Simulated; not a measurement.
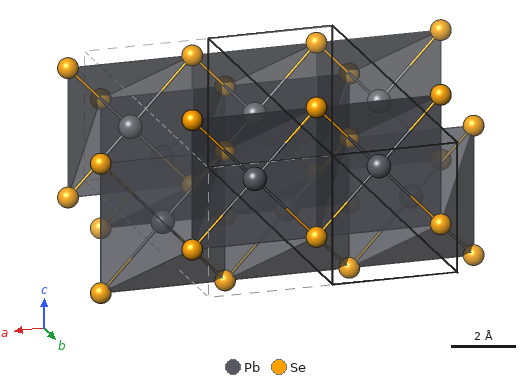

The figure gives a polyhedral picture of the atoms, viewed along [111]. The picture spans 2×1×1 cells, one conventional unit cell being drawn with solid lines. Some atoms of the next cells are drawn as well.

The lattice constants are a = 4.13 Å, b = 12.54 Å, c = 4.30 Å, α = 90.00°, β = 90.00°, γ = 90.00°.

The composition is PbSe.

**Which of the Bravais lattices applies?**

Base-centred orthorhombic.

**What lies around Pb?**

Each Pb has five Se in a square pyramidal arrangement at about 3.0 Å.

**How far does the bonding extend?**

The contacts within bonding distance build PbSe layers parallel to (010).

**What shapes are drawn, and how do they link up?**

The polyhedra are PbSe5 square pyramids; they share corners and edges.

The cell started as a structure listed in the Materials Project. The cell was then strained or its atoms displaced on purpose. The program was used for an electronic-structure calculation on it.

Run time: the PBE single point behind this (4 atoms in its input) took 43 s on one thread (processor not recorded). Launch command: `dft run input.yaml --threads 1 --pin off --max-ram 1331MiB --backend cpu --events-out ev --progress --plain --runs-dir out`. The program was a development build.
